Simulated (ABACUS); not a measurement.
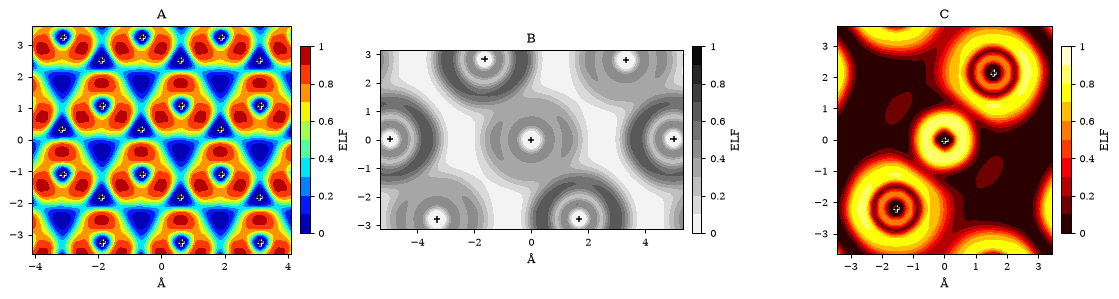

The ELF of 3 systems, each on a plane through atoms (crosses mark nuclei in the plane).

Method: Kohn-Sham DFT of a periodic cell, PBE, PseudoDojo NC SR 0.4.1 PBE standard in ABACUS 3.10.1.

System 1: ZrSe₂, the (110) plane of the conventional cell. Space group P1; changed on purpose from its base cell (atoms moved at random by about 0.05 A).

```
Zr Se
1.0
     3.79800    0.00000    0.00000
    -1.89900    3.28916    0.00000
     0.00000    0.00000    6.19200
Zr Se
1 2
Direct
  0.00943 0.99966 0.99984
  0.66955 0.32722 0.74845
  0.33833 0.67539 0.25180
```

System 2: BN, the (001) plane of the conventional cell. Space group P1; a structure from a database of computed crystals, not necessarily the ambient phase; changed on purpose from its base cell (atoms moved at random by about 0.05 A); not relaxed (largest force 1.6 eV/Å); computed pressure about 3 GPa in this cell.

```yaml
crystal:
  lattice:
    - [1.25163, 0.00000, 2.16609]
    - [1.25163, 0.00000, -2.16609]
    - [-1.25163, 3.49532, 0.00000]
  atoms:
    - { symbol: N, position: [0.68508, 0.32683, 0.98765] }
    - { symbol: B, position: [0.00562, 0.99074, 0.99776] }
```

System 3: BiTe, the (111) plane of the conventional cell. Space group Cm; a structure from a database of computed crystals, not necessarily the ambient phase; changed on purpose from its base cell (atoms moved at random by about 0.05 A).

**Match each panel to its system.**

Panel A is system 2, BN: the plane holds N and B. B–N (1.42 Å): the ELF peaks at about 0.95 between the atoms (a polar covalent bond). Panel B is system 3, BiTe: the plane holds Bi and Te. Bi–Te (3.24 Å): the ELF peaks at about 0.65 in the valence shell of Te, 1.3 Å from its nucleus, and is about 0.40 at the midpoint. Panel C is system 1, ZrSe₂: the plane holds Zr and Se. Zr–Se (2.66 Å): the ELF is about 0.45 at the midpoint.

Timing: 3 timed runs behind this (PBE single point; inputs of 2 to 3 atoms) took 46 to 98 s of wall time each, on 4 MPI ranks of AMD EPYC 9R45 (Zen 5) or Intel Xeon Platinum 8488C (Sapphire Rapids). Launch command: `OMP_NUM_THREADS=1 mpirun -np 4 abacus > log`. The hosts were shared with other jobs.
